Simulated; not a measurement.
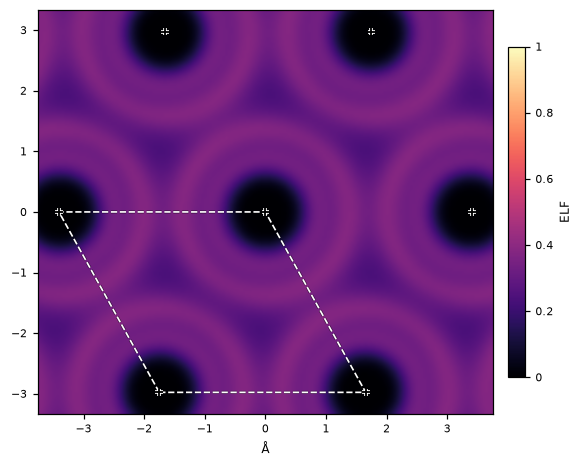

The electron localisation function on a plane through atoms (crosses mark nuclei in the plane).

Level of theory: DFT r2SCAN, scalar-relativistic, plane waves, PAW.

Candidates:
A. Sn, a = 3.41 Å, b = 3.41 Å, c = 11.63 Å, α = 101.62°, β = 78.38°, γ = 119.08°. Space group Immm; a cell that goes back to a database of computed crystals (as listed there, or changed since), not necessarily the ambient phase; computed pressure about −2 GPa in this cell.
B. InGaAs₂, a = 4.16 Å, b = 4.16 Å, c = 20.48 Å, α = 90.00°, β = 90.00°, γ = 120.00°. Space group R3m; a cell that goes back to a database of computed crystals (as listed there, or changed since), not necessarily the ambient phase.

### Which candidate gave the map?

Candidate A: Sn on the (001) plane of the calculation cell, which holds Sn. Sn–Sn (3.41 Å): the ELF is about 0.35 at the midpoint. Sn–Sn (3.45 Å): the ELF is about 0.30 at the midpoint: no shared electron pair shows on this line.

Time and hardware: one of the runs behind this, the r2SCAN single point (4 atoms in its input), took 2.3 min (wall time) on 2 threads of Intel Xeon at 2.5 GHz (Skylake/Cascade Lake), with a peak memory of 1.3 GiB. The host was shared, so the time is rough. The program was a development build.
